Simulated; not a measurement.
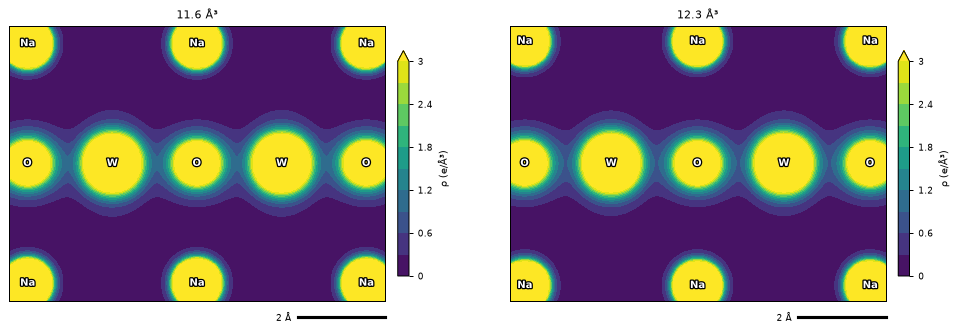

NaWO3. The valence electron density of cells scaled evenly to different volumes (given per atom above each panel), on the (011) plane of each (indices in the axes of the cell below), at one length scale and on one colour scale.

Computed without spin polarisation.

Method: DFT PBEsol, scalar-relativistic, plane waves, PAW.

The largest cell:

```
Na W O
1.0
     3.95139    0.00000    0.00000
     0.00000    3.95139    0.00000
     0.00000    0.00000    3.95139
Na W O
1 1 3
Direct
  0.00000 0.00000 0.00000
  0.50000 0.50000 0.50000
  0.50000 0.50000 0.00000
  0.00000 0.50000 0.50000
  0.50000 0.00000 0.50000
```

| volume (Å³/atom) | W–O contact in the plane (Å) | ρ at its midpoint (e/Å³) | pressure (GPa) | 
| --- | --- | --- | --- |
| 11.64 | 1.938 | 0.996 | 0.0 | 
| 11.99 | 1.957 | ? | ? | 
| 12.34 | 1.976 | 0.905 | −11.5 | 

### What values belong in the row with question marks?

Over the known rows ln ρ falls by 2.52 per Å of W–O distance (the line through the two), which gives 0.949 e/Å³ at 1.957 Å; the calculation gives 0.948 e/Å³. For the pressure, a straight line in volume between the neighbouring rows gives −5.8 GPa; the calculation gives −6.2, lower because pressure rises ever faster on compression.

Time and hardware: 3 timed runs behind this (PBEsol single point; inputs of 5 atoms) needed 6.3 to 59 s of wall time each, on one thread of Arm Neoverse V2. Launch command: `dft run input.yaml --threads 1 --pin off --max-ram 2560MiB --backend cpu --events-out ev --progress --plain --runs-dir out`. The hosts were shared with other jobs. The program was a development build.
